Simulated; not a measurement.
# CoSi2 (Fm-3m): further runs, part 2 of 2

Earlier steps stand in the parts before.

## (3) Relaxation of cell and atoms, BLYP+D4, collinear spin, ferromagnetic start

input.yaml

```yaml
crystal:
  lattice:
    - [0.0, 2.678, 2.678]
    - [2.678, 0.0, 2.678]
    - [2.678, 2.678, 0.0]
  atoms:
    - { symbol: Co, position: [0.0, 0.0, 0.0], spin: 2.0 }
    - { symbol: Si, position: [0.75, 0.75, 0.75] }
    - { symbol: Si, position: [0.25, 0.25, 0.25] }
hamiltonian:
  xc: blyp
  pseudopotentials: { kind: paw }
  dispersion: d4
magnetization:
  spin_polarized: true
kpoints:
  mp_grid: { grid: [9, 9, 9] }
scf:
  occupations: { method: fermi_dirac, width: 0.05 }
output:
  forces: true
  stress: true
relax:
  f_tol: 0.01
  max_steps: 40
  cell: { stress_tol: 0.05 }
```

Potentials or basis: built-in PAW.

On the command line:

```sh
$ dft run input.yaml --threads 2 --pin off --max-ram 5632MiB --backend cpu --events-out ev --progress --plain --runs-dir out
```

What it wrote:

```text
Warning: RAYON_NUM_THREADS=2 ignored (pool sized by the plan → 2); use --threads N
Engine: dft, x86_64-unknown-linux-gnu
Pseudopotentials: kind: paw
Pseudopotential: Co, paw, valence charge 17, recommended cutoff 420 eV (normal), Co.paw
Pseudopotential: Si, paw, valence charge 4, recommended cutoff 420 eV (normal), Si.paw
Functional definition: BLYP
  parameter beta = 0.0042
  parameter a = 0.04918
  parameter b = 0.132
  parameter c = 0.2533
  parameter d = 0.349
  exchange = b88_x(beta = beta)
  correlation = lyp_c(a = a, b = b, c = c, d = d)
Crystal: 3 atoms, lattice volume = 38.412 Å³
Basis set: ecut = 420 eV, 749 PW (Γ), exchange–correlation on 54×54×54 points (8 copies of the dense FFT grid, shifted against one another)
Bands: 18, of which v1, the nominal top of the filled ones, is band 13 counted from 1 (12 counted from 0)
Symmetry: 48 space group operations
Space group: Fm-3m (ITA 225), of the structure as read, at distance tolerance 3.4e-5 Å
Magnetic group: BNS 225.116 (UNI 1618), of the structure as read, at distance tolerance 3.4e-5 Å
k-points: 35 of 729
Non-local potential: Co, projectors of the file, l = 0: 3, l = 1: 2, l = 2: 3, l = 3: 1
Non-local potential: Si, projectors of the file, l = 0: 2, l = 1: 2, l = 2: 2
PAW form: soft (Blöchl's): semilocal exchange-correlation on the pseudo side does not see the compensation charge
PAW frozen core: Co, regenerated for the run's functional, and the local potential with it (the file was generated under x = pbe(κ = 0.804, μ = 0.2195149727645171), c = pbe(β = 0.06672455060314922))
PAW frozen core: Si, regenerated for the run's functional, and the local potential with it (the file was generated under x = pbe(κ = 0.804, μ = 0.2195149727645171), c = pbe(β = 0.06672455060314922))
PAW one-centre angular grid: Co, 590 points (default); XC on 64 Gauss nodes
PAW one-centre angular grid: Si, 110 points (default); XC on 64 Gauss nodes
Initial density: superposition of atomic densities (chi_scale 0.1, normalization cell)
Starting moments: Σ|m| = 2 μB on 1 of 3 sites
Initial wavefunctions: pseudopotential atomic-orbital guess
Functional: x = b88, c = lyp
SCF iter   1: F=—  HF=-6413.692257 eV  |F-HF|=—  |Δ(HF+E_count)|=         —  Δρ=8.59e-2 (↑8.59e-2 ↓4.22e-2)  dr2=1.23e0  dr2_m=1.18e0  M=0.767 μB ∫|m|=1.392 μB  β_m=0.30  ethr=3.10e-3  ⟨swp⟩=5.8  Hψ=6292  notcnv=0
Mixer restart at iter 1: flushing history
preconditioner: auto → Kerker (q_TF=auto, 2.540 Å⁻¹)  [metal: Δε(μ)=0.061 eV  Ē_g=8.885 eV  σ=0.050 eV  W_gap=0.30  n_scr=14 (ndim 8)  ℏωp=24.7 eV  f_vac=0.000  D(μ)=2.40/eV (n_scr^D=26)]
spin=Collinear: Kerker preconditioning applied to the charge; magnetization (m = ρ↑ − ρ↓) channel mixes plain (no charge-response kernel on spin).
SCF iter   2: F=—  HF=-6413.809272 eV  |F-HF|=—  |Δ(HF+E_count)|=   1.17e-1  Δρ=6.52e-2 (↑4.47e-2 ↓6.52e-2)  dr2=9.84e-1  dr2_m=9.42e-1  M=0.685 μB ∫|m|=1.187 μB  β_m=0.60  ethr=3.10e-3  ⟨swp⟩=2.4  Hψ=2319  notcnv=0  defer=44
SCF iter   3: F=—  HF=-6415.533316 eV  |F-HF|=—  |Δ(HF+E_count)|=    1.72e0  Δρ=5.94e-2 (↑3.49e-2 ↓5.94e-2)  dr2=8.60e-1  dr2_m=7.19e-1  M=0.456 μB ∫|m|=0.848 μB  β_m=0.25  ethr=3.10e-3  ⟨swp⟩=2.1  Hψ=1929  notcnv=0  defer=40
SCF iter   4: F=—  HF=-6416.325715 eV  |F-HF|=—  |Δ(HF+E_count)|=   7.92e-1  Δρ=3.48e-2 (↑3.48e-2 ↓2.77e-2)  dr2=1.95e-1  dr2_m=3.10e-1  M=0.272 μB ∫|m|=0.526 μB  β_m=0.63  ethr=3.10e-3  ⟨swp⟩=2.1  Hψ=2271  notcnv=0  defer=67
SCF iter   5: F=—  HF=-6416.188359 eV  |F-HF|=—  |Δ(HF+E_count)|=         —  Δρ=3.00e-2 (↑1.76e-2 ↓3.00e-2)  dr2=5.79e-1  dr2_m=1.61e-2  M=-0.012 μB ∫|m|=0.013 μB  β_m=0.63  ethr=7.80e-4  ⟨swp⟩=3.3  Hψ=2736  notcnv=0  defer=69
Mixer restart at iter 5: flushing history
[... 62 lines left out ...]
SCF iter   2: F=—  HF=-6416.507922 eV  |F-HF|=—  |Δ(HF+E_count)|=   3.88e-6  Δρ=6.10e-5 (↑6.10e-5 ↓6.10e-5)  dr2=3.79e-6  dr2_m=2.25e-14  M=0.000 μB ∫|m|=0.000 μB  β_m=0.36  ethr=1.40e-8  ⟨swp⟩=2.0  Hψ=2120  notcnv=0
SCF iter   3: F=—  HF=-6416.507922 eV  |F-HF|=—  |Δ(HF+E_count)|=   2.62e-7  Δρ=2.05e-5 (↑2.05e-5 ↓2.05e-5)  dr2=2.09e-7  dr2_m=9.87e-16  M=-0.000 μB ∫|m|=0.000 μB  β_m=0.41  ethr=1.40e-8  ⟨swp⟩=2.9  Hψ=2105  notcnv=0
SCF iter   4: F=—  HF=-6416.507922 eV  |F-HF|=—  |Δ(HF+E_count)|=   2.08e-7  Δρ=3.55e-6 (↑3.55e-6 ↓3.55e-6)  dr2=1.75e-8  dr2_m=4.20e-15  M=0.000 μB ∫|m|=0.000 μB  β_m=0.70  ethr=8.35e-10  ⟨swp⟩=1.0  Hψ=1260  notcnv=0
SCF iter   5: F=—  HF=-6416.507923 eV  |F-HF|=—  |Δ(HF+E_count)|=   2.85e-7  Δρ=3.62e-6 (↑3.62e-6 ↓3.62e-6)  dr2=1.85e-8  dr2_m=2.09e-15  M=-0.000 μB ∫|m|=0.000 μB  β_m=0.82  ethr=7.02e-11  ⟨swp⟩=2.5  Hψ=2120  notcnv=0
SCF iter   6: F=—  HF=-6416.507923 eV  |F-HF|=—  |Δ(HF+E_count)|=   6.80e-8  Δρ=1.77e-6 (↑1.77e-6 ↓1.77e-6)  dr2=3.88e-9  dr2_m=1.65e-16  M=-0.000 μB ∫|m|=0.000 μB  β_m=0.90  ethr=7.02e-11  ⟨swp⟩=2.9  Hψ=2510  notcnv=0
SCF iter   7: F=—  HF=-6416.507923 eV  |F-HF|=—  |Δ(HF+E_count)|=   7.24e-9  Δρ=2.36e-7 (↑2.36e-7 ↓2.36e-7)  dr2=6.93e-11  dr2_m=2.45e-18  M=-0.000 μB ∫|m|=0.000 μB  β_m=0.95  ethr=1.55e-11  ⟨swp⟩=2.9  Hψ=2544  notcnv=0
SCF iter   8: F=—  HF=-6416.507923 eV  |F-HF|=—  |Δ(HF+E_count)|=  7.09e-11  Δρ=2.98e-8 (↑2.98e-8 ↓2.98e-8)  dr2=1.24e-12  dr2_m=2.25e-19  M=-0.000 μB ∫|m|=0.000 μB  β_m=0.97  ethr=1.00e-12  ⟨swp⟩=2.3  Hψ=1752  notcnv=0
SCF iter   9: F=-6416.507923 eV  HF=-6416.507923 eV  |F-HF|=9.09e-13  |Δ(HF+E_count)|=  2.73e-12  Δρ=1.19e-8 (↑1.19e-8 ↓1.19e-8)  dr2=1.45e-13  dr2_m=3.29e-21  M=-0.000 μB ∫|m|=0.000 μB  ethr=1.00e-12  ⟨swp⟩=4.0  Hψ=4671  notcnv=0
the starting moments were not kept: the SCF closed with an absolute magnetisation of 4.9e-11 μB, where they sum to 2 μB in size (1 site). That is at most 0.1 of that sum. Measured as dr2_m measures the in/out step, that magnetisation stands 1.2e-21 eV from none, at or under the dr2_threshold of 3.0e-11 eV: it is no larger than a step whose dr2_m would equal this threshold.
SCF 5 converged in 9 iterations: F = -6416.507923 eV  dr2 = 1.45e-13
relax step   5: F+E_penalty+E_count = -6416.50792267 eV  Δ(F+E_penalty+E_count) = +3.822e-4 eV  max|allowed force component| = 1.974e-16 eV/Å  Δτ_max = 0.0000 Å  P = -0.020 GPa  Ω = 37.587 Å³  stress off target by 2.04e-2 GPa  SCF on the basis re-selected at this cell (its energy is not comparable with the rows above)  (9 SCF iters)
basis re-selected at this cell: Δ(F+E_penalty+E_count) = +3.822e-4 eV, ΔP = -0.022 GPa vs the last step (what re-selecting the basis moved, of the pressure what is left beyond the Pulay correction that the steps carried, after the strain that the cell walked since its last selection, with what the two solves' SCF thresholds leave and, on support functions, any second-order correction that the steps lacked; it is no measure of the basis error at this ecutwfc). This SCF's stress stands 2.04e-2 GPa from its target on what of the cell is left free (relax.cell.stress_tol is 5.00e-2 GPa) and its largest allowed force component is 1.97e-16 eV/Å (relax.f_tol is 1.00e-2 eV/Å): within both
SCF converged after 9 iterations
Magnetization: -0.0000 μB (12.5000 up, 12.5000 down)
Absolute magnetization: 0.0000 μB (∫|ρ↑−ρ↓|, with the PAW one-centre terms)
Spin contamination: 0.0000 ħ² per cell (⟨S²⟩ above its minimum at these occupations)
Per-site moments (μB) at R_I (Å): [(1.5673591447443556e-11, 0.9497790859411345), (-4.406186553395767e-12, 0.9497790859411345), (-4.406119377648406e-12, 0.9497790859411348)]
Free energy (F): -6416.507923 eV
Harris-Foulkes:  -6416.507923 eV  (|F-HF|=9.09e-13)
Internal energy: -6416.498405 eV  (E = F + TS)
E sigma→0 (E₀):  -6416.503164 eV
Entropy (-TS):   -0.009518 eV (-3.173 meV/atom)
Fermi energy:    13.709745 eV
--- Per-component energies (eV) ---
  E_band       = -263.431913
  E_kinetic    = 550.640765
  E_local      = -4078.786711  (includes V_loc(G=0)·N_el)
  E_nonlocal   = 503.450420
  E_hartree    = 1779.457928
  E_xc         = -270.562002
  E_vxc        = -299.815747  (∫ρ·V_xc dr)
  E_paw        = -2562.675958  (= ΣΔE_a)
  E_vpaw       = -497.836546  (= ΣTr[D̂ρ^β])
  E_aug_tail   = 0.000079  (compensation charges beyond the density's cutoff)
  E_ewald      = -2335.323850
  E_disp       = -2.735063  (pairwise vdW)
  E_core_change = 0.035986  (= ΣΔE_core)
  E_smearing   = -0.009518  (= −TS)
  E_closure    = 0.000000  (closes the sum)
  Σ components = -6416.507923   (vs F -6416.507923, Δ=0.00e0)
--- Forces (eV/Å), atoms counted from 1 ---
  atom   1  Co    -0.00000000     0.00000000     0.00000000
  atom   2  Si    -0.00000000    -0.00000000    -0.00000000
  atom   3  Si     0.00000000     0.00000000     0.00000000
  max |Σ_I F_I| component: 2.78e-17 eV/Å
--- Stress (GPa, compression-positive) ---
       -0.020384      -0.000000      -0.000000
       -0.000000      -0.020384      -0.000000
       -0.000000      -0.000000      -0.020384
  P = ⅓ Tr σ = -0.0204 GPa (-0.204 kbar)
--- Relaxed structure (4 steps of the walk, 4 accepted, 1 SCFs on fresh bases) ---
  F+E_penalty+E_count = -6416.50792267 eV   max|allowed force component| = 1.974e-16 eV/Å   (the final SCF, on the basis selected at the relaxed cell)
  cell:  # Å, volume = 37.5867 Å³
    - [2.1217447601049704e-34, 2.658691931824441, 2.658691931824441]
    - [2.658691931824441, 1.2937468056953542e-34, 2.658691931824441]
    - [2.658691931824441, 2.658691931824441, 3.375683971793328e-34]
  atoms:
    - { symbol: Co, position: [7.191672682551291e-35, -6.692250968485229e-35, -4.994217140660619e-35] }
    - { symbol: Si, position: [0.7499999999999998, 0.7499999999999998, 0.7499999999999998] }
    - { symbol: Si, position: [0.25, 0.25, 0.25] }
```

Run time: 5.6 s. Hardware: 2 threads of Intel Xeon 6975P-C (Granite Rapids), shared host; peak memory 0.4 GiB.

What came out:

| Item | Value |
| --- | --- |
| Free energy | -6416.5079 eV |
| Relaxed volume | 12.53 Å³/atom |
| Relaxed cell | a = 3.760 Å, b = 3.760 Å, c = 3.760 Å, α = 60.00°, β = 60.00°, γ = 60.00° |
| Space group after relaxing | Fm-3m (No. 225) |
| Energy gained by relaxing | 3.3 meV/atom |
| Ionic steps | 5 |
| Pressure after relaxing | 0.0 GPa |
| Net moment | 0.00 μB per cell |
| Absolute moment | 0.00 μB per cell |

Step by step:
| step | energy change (eV) | largest force (eV/Å) | volume (Å³) |
| --- | --- | --- | --- |
| 1 | 0.0000 | 0.0000 | 38.41 |
| 2 | -0.0082 | 0.0000 | 37.95 |
| 3 | -0.0103 | 0.0000 | 37.57 |
| 4 | -0.0103 | 0.0000 | 37.59 |
| 5 | -0.0099 | 0.0000 | 37.59 |

Final structure:
```xyz
3
Lattice="0.0000 2.6587 2.6587 2.6587 0.0000 2.6587 2.6587 2.6587 0.0000" Properties=species:S:1:pos:R:3 pbc="T T T"
Co    0.0000    0.0000    0.0000
Si    3.9880    3.9880    3.9880
Si    1.3293    1.3293    1.3293
```

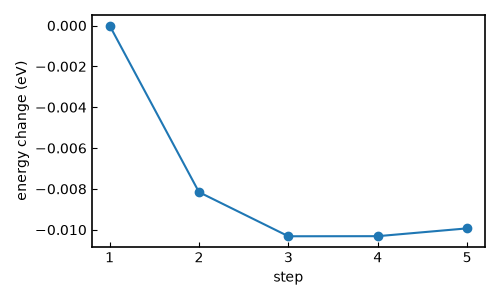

Energy along the run.

Caveat: the starting moments collapsed, and a magnetic state may lie lower; the plane-wave basis is chosen anew once the cell has moved, so the energies of steps on either side of that aren't comparable; the starting moments weren't kept.
